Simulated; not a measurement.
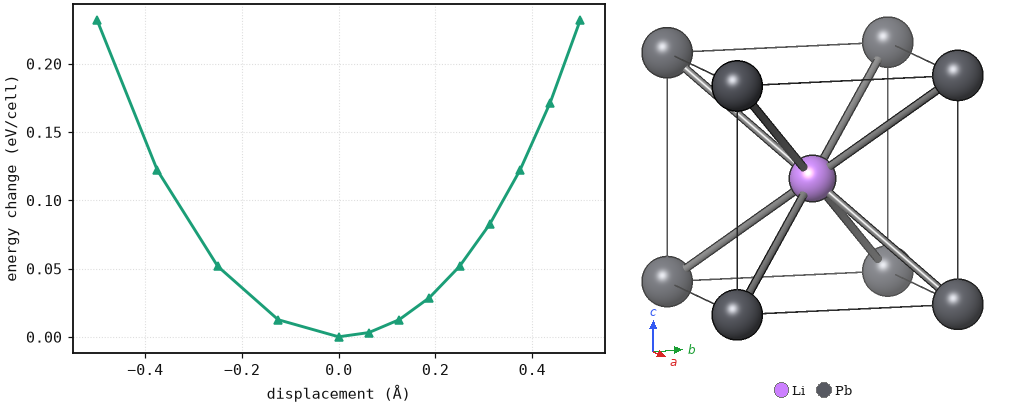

The figure shows the energy change against displacement for LiPb, space group Pm-3m (No. 221). The cell is drawn beside the plot.

Structure:
```yaml
crystal:
  lattice:
    - [3.52200, 0.00000, 0.00000]
    - [0.00000, 3.52200, 0.00000]
    - [0.00000, 0.00000, 3.52200]
  atoms:
    - { symbol: Li, position: [0.50000, 0.50000, 0.50000] }
    - { symbol: Pb, position: [0.00000, 0.00000, 0.00000] }
```

Method: all atoms of one element of a crystal moved along a line, all else fixed, by plane-wave density functional theory with PAW datasets, free energies less that of the undisturbed cell; scalar-relativistic. Level: PBEsol, no spin polarisation.

```tsv
setting	value
wave cutoff	420 eV
k mesh	14×14×14
occupations	Gaussian
smearing width	0.15 eV
k shift	(0, 0, 0) (mesh steps)
start	as given
moved element	Pb
direction	(0.5774, 0.5774, 0.5774) (Cartesian unit vector)
```

The points at displacement −0.375, −0.125, 0.25 and 0.5 follow from computed ones by symmetry.

Is the starting structure at a minimum along this coordinate?

Answer. Yes: the energy rises on both sides of the starting structure, which is therefore a minimum along this path.

What does the calculation give for the harmonic force constant k (E = k x²/2 near the start)?

Answer. 1.59 eV/Å².

Caveats: reference crystal is not relaxed.

Cost: 9 of the runs behind this (PBEsol single point; inputs of 2 atoms) needed 3.7 to 15 s of wall time each (median 15 s), on one thread of Arm Neoverse V1. Launch command: `dft run input.yaml --threads 1 --pin off --max-ram 2560MiB --backend cpu --events-out ev --progress --plain --runs-dir out`. The hosts were shared with other jobs. The program was a development build.
